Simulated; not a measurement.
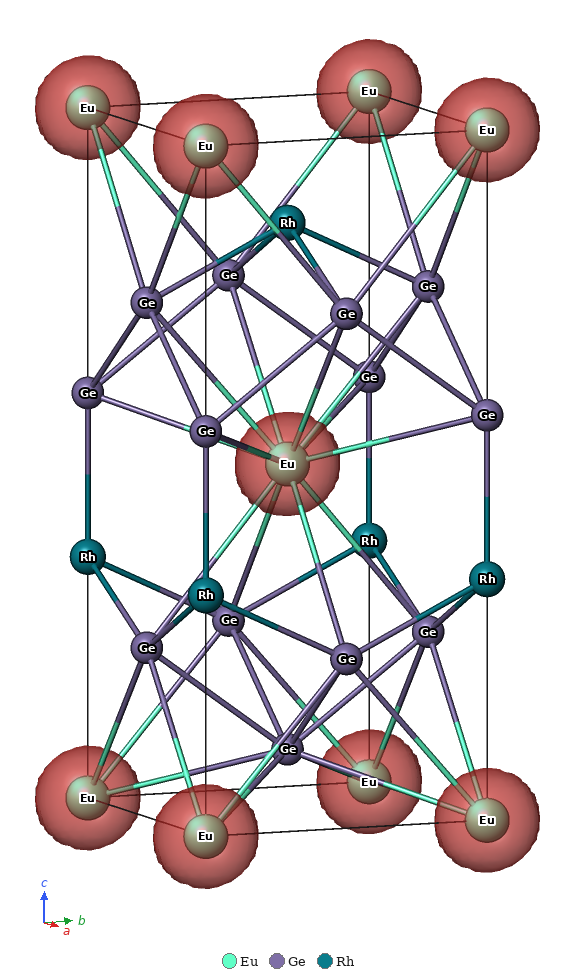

Figure. EuGe3Rh. Isosurface of the magnetisation density (up minus down) at +0.6 e/Å³ (red), seen slightly off an axis. Sticks mark near contacts.

Space group I4mm; a cell that goes back to a database of computed crystals (as listed there, or changed since), not necessarily the ambient phase; started from the EuGe3Rh prototype, which need not be the ambient phase; Hubbard U of 6 eV on Eu f only; spin-polarised.

Theory: DFT PBE+U, scalar-relativistic, plane waves, PAW.

In a PAW calculation such maps are meaningful between the atoms, not at the nuclei.

```xyz
10
Lattice="4.4632 0.0000 0.0000 0.0000 4.4632 0.0000 0.0000 0.0000 10.1960" Properties=species:S:1:pos:R:3 pbc="T T T"
Eu    0.0000    0.0000   10.1942
Eu    2.2316    2.2316    5.0962
Ge    2.2316    0.0000    2.5000
Ge    0.0000    2.2316    7.5980
Ge    0.0000    2.2316    2.5000
Ge    2.2316    0.0000    7.5980
Ge    0.0000    0.0000    5.9801
Ge    2.2316    2.2316    0.8821
Rh    0.0000    0.0000    3.5594
Rh    2.2316    2.2316    8.6574
```

Which atoms carry the moments, and with what signs?

The largest spin moments sit on Eu: +6.9 μB (×2) in one cell of 10 atoms: parallel main moments, as the calculation's own cell holds one site of this kind. The cell of the calculation (5 atoms) carries 7.0 μB of net spin moment.

The run behind this (5 atoms in its input, 2 SCF iterations) took 2 min of wall time on 4 threads of Arm Neoverse V2, with a peak memory of 1.8 GiB. The command was `dft run input.yaml --threads 4 --pin off --max-ram 7168MiB --backend cpu --events-out ev --progress --plain --runs-dir out`. The host was shared, and the program was a development build.
